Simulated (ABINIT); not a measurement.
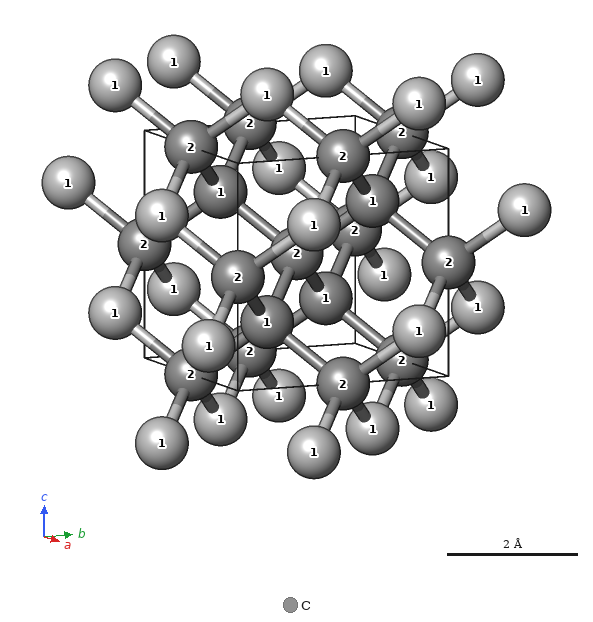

The structure as given in the input (ball-and-stick view of the cell 4 times as large as that of the calculation, set on its symmetry axes, seen at an oblique angle; neighbours outside the cell are drawn fainter; atoms are numbered from 1 in the order of the input). An atom can appear more than once, as a periodic image. Near neighbours in the periodic cell (some may lie outside the picture): C has 4 C at 1.54 Å.

## Dielectric calculation of C (part 1 of 2)

- system: C (Fd-3m, 2 atoms in the cell)
- method: Kohn-Sham DFT of a periodic cell, PBE, PseudoDojo NC SR PBE v0.4.1 standard, no spin polarisation (ABINIT 10.8.3)

The structure derives from an entry of the Crystallography Open Database.

Output:
```
.Version 10.8.3 of ABINIT
 DATASET    1 : space group Fd -3 m (#227); Bravais cF (face-center cubic)
================================================================================
 Values of the parameters that define the memory need for DATASET  1.
     intxc =       0    ionmov =       0      iscf =       7    lmnmax =       4
     lnmax =       4     mgfft =      24  mpssoang =       2    mqgrid =    3001
     natom =       2  nloc_mem =       1    nspden =       1   nspinor =       1
    nsppol =       1      nsym =      48    n1xccc =    2501    ntypat =       1
    occopt =       1   xclevel =       2
       mpw =         639          nfft =       13824          nkpt =          28
================================================================================
================================================================================

 DATASET    2 : space group Fd -3 m (#227); Bravais cF (face-center cubic)
================================================================================
 Values of the parameters that define the memory need for DATASET  2 (RF).
     intxc =       0      iscf =      -3    lmnmax =       4     lnmax =       4
     mgfft =      24  mpssoang =       2    mqgrid =    3001     natom =       2
  nloc_mem =       1    nspden =       1   nspinor =       1    nsppol =       1
      nsym =      48    n1xccc =    2501    ntypat =       1    occopt =       1
   xclevel =       2
      nfft =       13824          nkpt =         432
================================================================================
================================================================================

 DATASET    3 : space group Fd -3 m (#227); Bravais cF (face-center cubic)
================================================================================
 Values of the parameters that define the memory need for DATASET  3 (RF).
     intxc =       0      iscf =       7    lmnmax =       4     lnmax =       4
     mgfft =      24  mpssoang =       2    mqgrid =    3001     natom =       2
  nloc_mem =       1    nspden =       1   nspinor =       1    nsppol =       1
      nsym =      48    n1xccc =    2501    ntypat =       1    occopt =       1
   xclevel =       2
      nfft =       13824          nkpt =         432
================================================================================
================================================================================

--------------------------------------------------------------------------------
------------- Echo of variables that govern the present computation ------------
--------------------------------------------------------------------------------
 -outvars: echo values of preprocessed input variables --------
            acell      4.7660140852E+00  4.7660140852E+00  4.7660140852E+00 Bohr
              amu      1.20110000E+01
           diemac      6.00000000E+00
             ecut      3.10000000E+01 Hartree
           getddk1          0
           getddk2          0
           getddk3          2
           getwfk1          0
           getwfk2          1
           getwfk3          1
             iscf1          7
             iscf2         -3
             iscf3          7
              ixc          11
           jdtset        1    2    3
                       outvar_i_n : Printing only first  50 k-points.
           kptopt1          1
           kptopt2          2
           kptopt3          2
         kptrlatt        6   -6    6     -6    6    6     -6   -6    6
          kptrlen      4.04409705E+01
            natom           2
            nband1          4
            nband2          4
            nband3          4
           ndtset           3
            ngfft          24      24      24
             nkpt1         28
             nkpt2        432
             nkpt3        432
             nqpt1          0
             nqpt2          1
             nqpt3          1
            nstep          80
             nsym          48
           ntypat           1
        optdriver1          0
        optdriver2          1
        optdriver3          1
           prtden           0
        prtebands           0
           prteig           0
            prtwf1          1
            prtwf2          1
            prtwf3          0
           rfelfd1          0
           rfelfd2          2
           rfelfd3          3
            rprim      0.0000000000E+00  7.0710678120E-01  7.0710678120E-01
                       7.0710678120E-01  0.0000000000E+00  7.0710678120E-01
                       7.0710678120E-01  7.0710678120E-01  0.0000000000E+00
           shiftk      5.00000000E-01  5.00000000E-01  5.00000000E-01
          spgroup         227
           tolvrs1     1.00000000E-15
           tolvrs2     0.00000000E+00
           tolvrs3     1.00000000E-09
           tolwfr1     0.00000000E+00
           tolwfr2     1.00000000E-18
           tolwfr3     0.00000000E+00
            typat      1  1
                       outvars : Printing only first  50 k-points.
           xangst      2.6750549982E+00  2.6750549982E+00  2.6750549982E+00
                       1.7833699988E+00  1.7833699988E+00  1.7833699988E+00
            xcart      5.0551213184E+00  5.0551213184E+00  5.0551213184E+00
                       3.3700808789E+00  3.3700808789E+00  3.3700808789E+00
             xred      7.5000000000E-01  7.5000000000E-01  7.5000000000E-01
                       5.0000000000E-01  5.0000000000E-01  5.0000000000E-01
            znucl        6.00000

================================================================================

 chkinp: Checking input parameters for consistency, jdtset=   1.

 chkinp: Checking input parameters for consistency, jdtset=   2.

 chkinp: Checking input parameters for consistency, jdtset=   3.

================================================================================
== DATASET  1 ==================================================================

--- !DatasetInfo
iteration_state: {dtset: 1, }
dimensions: {natom: 2, nkpt: 28, mband: 4, nsppol: 1, nspinor: 1, nspden: 1, mpw: 639, }
cutoff_energies: {ecut:  31.0, pawecutdg:  -1.0, }
electrons: {nelect:   8.00000000E+00, charge:   0.00000000E+00, occopt:   1.00000000E+00, tsmear:   1.00000000E-02, }
meta: {optdriver: 0, ionmov: 0, optcell: 0, iscf: 7, paral_kgb: 0, }
...

 Exchange-correlation functional for the present dataset will be:
  GGA: Perdew-Burke-Ernzerhof functional - ixc=11
  J.P.Perdew, K.Burke, M.Ernzerhof, PRL 77, 3865 (1996)

 Real(R)+Recip(G) space primitive vectors, cartesian coordinates (Bohr,Bohr^-1):
 R(1)=  0.0000000  3.3700809  3.3700809  G(1)= -0.1483644  0.1483644  0.1483644
 R(2)=  3.3700809  0.0000000  3.3700809  G(2)=  0.1483644 -0.1483644  0.1483644
 R(3)=  3.3700809  3.3700809  0.0000000  G(3)=  0.1483644  0.1483644 -0.1483644
 Unit cell volume ucvol=  7.6551017E+01 bohr^3
 Angles (23,13,12)=  6.00000000E+01  6.00000000E+01  6.00000000E+01 degrees

 getcut: wavevector=  0.0000  0.0000  0.0000  ngfft=  24  24  24
         ecut(hartree)=     31.000   => boxcut(ratio)=   2.00914

--- Pseudopotential description ------------------------------------------------
- pspini: atom type   1  psp file is ./C.upf
   6.00000   4.00000  171031                  znucl, zion, pspdat
12 -101130 1 -1 1248                          pspcod,pspxc,lmax,lloc,mmax
     nproj     2     2

   6.90154688E+01                                ecore*ucvol(ha*bohr**3)
--------------------------------------------------------------------------------

================================================================================

--- !BeginCycle
iteration_state: {dtset: 1, }
solver: {iscf: 7, nstep: 80, nline: 4, wfoptalg: 0, }
tolerances: {tolvrs: 1.00E-15, }
...

     iter   Etot(hartree)      deltaE(h)  residm     vres2
 ETOT  1  -12.023508915904    -1.202E+01 6.675E-02 2.424E+01
 ETOT  2  -12.034961767115    -1.145E-02 4.086E-05 1.690E-01
 ETOT  3  -12.035002002801    -4.024E-05 2.789E-06 8.882E-04
 ETOT  4  -12.035002152804    -1.500E-07 7.528E-08 1.552E-05
 ETOT  5  -12.035002154790    -1.986E-09 1.601E-09 2.207E-08
 ETOT  6  -12.035002154806    -1.604E-11 8.314E-11 1.074E-10
 ETOT  7  -12.035002154806    -3.304E-13 1.913E-12 2.963E-13
 ETOT  8  -12.035002154806    -4.619E-14 6.940E-14 6.296E-15
 ETOT  9  -12.035002154807    -7.994E-14 2.104E-15 8.556E-18

 At SCF step    9       vres2   =  8.56E-18 < tolvrs=  1.00E-15 =>converged.

 Cartesian components of stress tensor (hartree/bohr^3)
  sigma(1 1)=  1.38090905E-04  sigma(3 2)=  0.00000000E+00
  sigma(2 2)=  1.38090905E-04  sigma(3 1)=  0.00000000E+00
  sigma(3 3)=  1.38090905E-04  sigma(2 1)=  0.00000000E+00

--- !ResultsGS
iteration_state: {dtset: 1, }
comment   : Summary of ground state results
lattice_vectors:
- [  0.0000000,   3.3700809,   3.3700809, ]
- [  3.3700809,   0.0000000,   3.3700809, ]
- [  3.3700809,   3.3700809,   0.0000000, ]
lattice_lengths: [   4.76601,    4.76601,    4.76601, ]
lattice_angles: [ 60.000,  60.000,  60.000, ] # degrees, (23, 13, 12)
lattice_volume:   7.6551017E+01
convergence: {deltae: -7.994E-14, res2:  8.556E-18, residm:  2.104E-15, diffor: null, }
etotal    :  -1.20350022E+01
entropy   :   0.00000000E+00
fermie    :   3.66715914E-01
cartesian_stress_tensor: # hartree/bohr^3
- [  1.38090905E-04,   0.00000000E+00,   0.00000000E+00, ]
- [  0.00000000E+00,   1.38090905E-04,   0.00000000E+00, ]
- [  0.00000000E+00,   0.00000000E+00,   1.38090905E-04, ]
pressure_GPa:  -4.0628E+00
xred      :
- [  7.5000E-01,   7.5000E-01,   7.5000E-01,  C]
- [  5.0000E-01,   5.0000E-01,   5.0000E-01,  C]
cartesian_forces: # hartree/bohr
- [ -3.99492671E-29,   1.99746335E-29,   0.00000000E+00, ]
- [  3.99492671E-29,  -1.99746335E-29,   0.00000000E+00, ]
force_length_stats: {min:   4.46646384E-29, max:   4.46646384E-29, mean:   4.46646384E-29, }
...

 Integrated electronic density in atomic spheres:
 ------------------------------------------------
 Atom  Sphere_radius  Integrated_density
    1        2.00000          4.70148811
    2        2.00000          4.70148811
================================================================================

 ----iterations are completed or convergence reached----

 Mean square residual over all n,k,spin=   24.344E-18; max=  21.038E-16
 reduced coordinates (array xred) for    2 atoms
       0.750000000000      0.750000000000      0.750000000000
       0.500000000000      0.500000000000      0.500000000000
 rms dE/dt=  1.2890E-28; max dE/dt=  2.0195E-28; dE/dt below (all hartree)
    1      -0.000000000000      0.000000000000      0.000000000000
    2       0.000000000000     -0.000000000000      0.000000000000

 cartesian coordinates (angstrom) at end:
    1      2.67505499823742     2.67505499823742     2.67505499823742
    2      1.78336999882495     1.78336999882495     1.78336999882495

 cartesian forces (hartree/bohr) at end:
    1     -0.00000000000000     0.00000000000000     0.00000000000000
    2      0.00000000000000    -0.00000000000000     0.00000000000000
 frms,max,avg= 2.5787141E-29 3.9949267E-29   0.000E+00  0.000E+00  0.000E+00 h/b

 cartesian forces (eV/Angstrom) at end:
    1     -0.00000000000000     0.00000000000000     0.00000000000000
    2      0.00000000000000    -0.00000000000000     0.00000000000000
 frms,max,avg= 1.3260281E-27 2.0542739E-27   0.000E+00  0.000E+00  0.000E+00 e/A
 length scales=  4.766014085200  4.766014085200  4.766014085200 bohr
              =  2.522066039020  2.522066039020  2.522066039020 angstroms
 Fermi (or HOMO) energy (hartree) =   0.36672   Average Vxc (hartree)=  -0.49372
 Eigenvalues (hartree) for nkpt=  28  k points:
 kpt#   1, nband=  4, wtk=  0.02778, kpt= -0.0833 -0.1667  0.0000 (reduced coord)
  -0.38567    0.27211    0.31551    0.34385
 prteigrs : prtvol=0 or 1, do not print more k-points.

--- !EnergyTerms
iteration_state     : {dtset: 1, }
comment             : Components of total free energy in Hartree
kinetic             :  8.45965895132014E+00
hartree             :  9.64956147712160E-01
xc                  : -4.33907906767474E+00
Ewald energy        : -1.27873442511249E+01
psp_core            :  9.01561744859048E-01
local_psp           : -4.67823041442695E+00
non_local_psp       : -5.56525265471273E-01
total_energy        : -1.20350021548065E+01
total_energy_eV     : -3.27489092105654E+02
band_energy         :  3.85581656713332E-01
...

 Cartesian components of stress tensor (hartree/bohr^3)
  sigma(1 1)=  1.38090905E-04  sigma(3 2)=  0.00000000E+00
  sigma(2 2)=  1.38090905E-04  sigma(3 1)=  0.00000000E+00
  sigma(3 3)=  1.38090905E-04  sigma(2 1)=  0.00000000E+00

-Cartesian components of stress tensor (GPa)         [Pressure= -4.0628E+00 GPa]
- sigma(1 1)=  4.06277468E+00  sigma(3 2)=  0.00000000E+00
- sigma(2 2)=  4.06277468E+00  sigma(3 1)=  0.00000000E+00
- sigma(3 3)=  4.06277468E+00  sigma(2 1)=  0.00000000E+00

================================================================================
== DATASET  2 ==================================================================

--- !DatasetInfo
iteration_state: {dtset: 2, }
dimensions: {natom: 2, nkpt: 432, mband: 4, nsppol: 1, nspinor: 1, nspden: 1, mpw: 639, }
cutoff_energies: {ecut:  31.0, pawecutdg:  -1.0, }
electrons: {nelect:   8.00000000E+00, charge:   0.00000000E+00, occopt:   1.00000000E+00, tsmear:   1.00000000E-02, }
meta: {optdriver: 1, rfelfd: 2, }
...

 mkfilename : getwfk/=0, take file _WFK from output of DATASET   1.

 Exchange-correlation functional for the present dataset will be:
  GGA: Perdew-Burke-Ernzerhof functional - ixc=11
  J.P.Perdew, K.Burke, M.Ernzerhof, PRL 77, 3865 (1996)

 Real(R)+Recip(G) space primitive vectors, cartesian coordinates (Bohr,Bohr^-1):
 R(1)=  0.0000000  3.3700809  3.3700809  G(1)= -0.1483644  0.1483644  0.1483644
 R(2)=  3.3700809  0.0000000  3.3700809  G(2)=  0.1483644 -0.1483644  0.1483644
 R(3)=  3.3700809  3.3700809  0.0000000  G(3)=  0.1483644  0.1483644 -0.1483644
 Unit cell volume ucvol=  7.6551017E+01 bohr^3
 Angles (23,13,12)=  6.00000000E+01  6.00000000E+01  6.00000000E+01 degrees
 setup1 : take into account q-point for computing boxcut.

 getcut: wavevector=  0.0000  0.0000  0.0000  ngfft=  24  24  24
         ecut(hartree)=     31.000   => boxcut(ratio)=   2.00914
--------------------------------------------------------------------------------

 ==>  initialize data related to q vector <==

 The list of irreducible perturbations for this q vector is:
    1)    idir= 1    ipert=   3
    2)    idir= 2    ipert=   3
    3)    idir= 3    ipert=   3

================================================================================

--------------------------------------------------------------------------------
 Perturbation wavevector (in red.coord.)   0.000000  0.000000  0.000000
 Perturbation : derivative vs k along direction   1
 The set of symmetries contains only one element for this perturbation.
 symkpt : not enough symmetry to change the number of k points.
```
